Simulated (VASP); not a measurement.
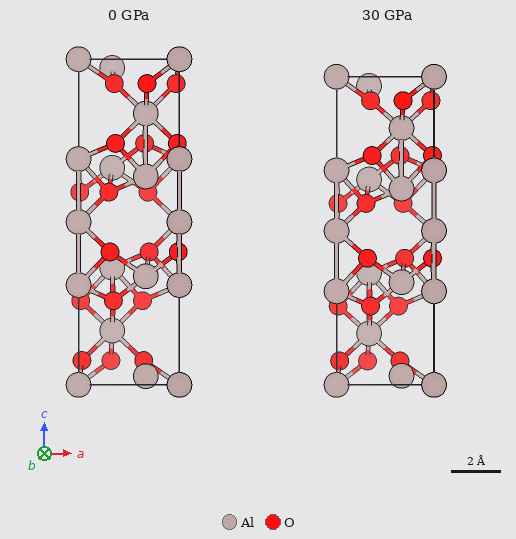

Solid Al2O3 (set up in R-3), relaxed (cell and atoms) at several target pressures. The picture shows the first and the last member. Style: ball-and-stick. Shown: the conventional cell (3 times the calculation's cell), along the b axis. Lengths and directions refer to the drawn axes.

Computed with VASP 6.6.1: PBE, VASP PAW PBE potentials, recommended. Settings: plane-wave cutoff 600 eV; k-point mesh 5 × 5 × 5; occupations fermi-dirac; smearing width 0.05 eV; no spin polarisation.

```
pressure (GPa)  volume (Å³/atom)  a (Å)   c (Å)
             0             9.194  4.848  13.553
             2             9.102  4.834  13.494
             5             8.963  4.814  13.398
            10                 ?      ?       ?
            20             8.407  4.729  13.022
            30             8.119  4.683  12.822
```

> Estimate the missing row from the others, and compare with the calculation.

Murnaghan's form V = V₀(1 + B′P/B₀)^(−1/B′), with V₀ = 9.194 Å³ from the row at zero pressure, fits the other rows with B₀ = 187 GPa and B′ = 3.92 (largest miss 0.004 Å³). At 10 GPa it gives 9.194 × (1 + 3.92 × 10/187)^(−1/3.92) = 8.758 Å³ per atom. The calculation gives 8.757 Å³/atom (a = 4.783 Å, c = 13.261 Å). The estimate is 0.001 Å³/atom too high. From the first member to the last: Al–Al 2.621 → 2.515 Å, Al–O 1.938 → 1.846 Å, Al–O 1.846 → 1.783 Å.

The whole series:

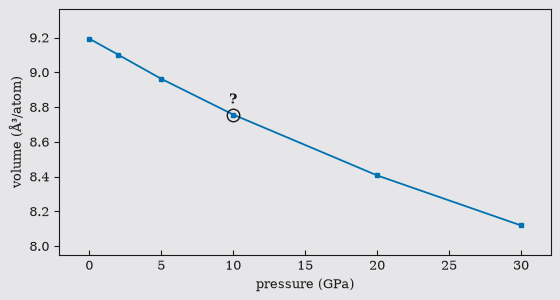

Timing: 6 timed runs behind this (PBE cell relaxation; inputs of 10 atoms) took 2.9 to 6.1 min of wall time each (median 4.2 min), on one MPI rank of Intel Xeon 6975P-C (Granite Rapids). Launch command: `mpirun -np 1 vasp_std > vasp.out`. The hosts were shared with other jobs.
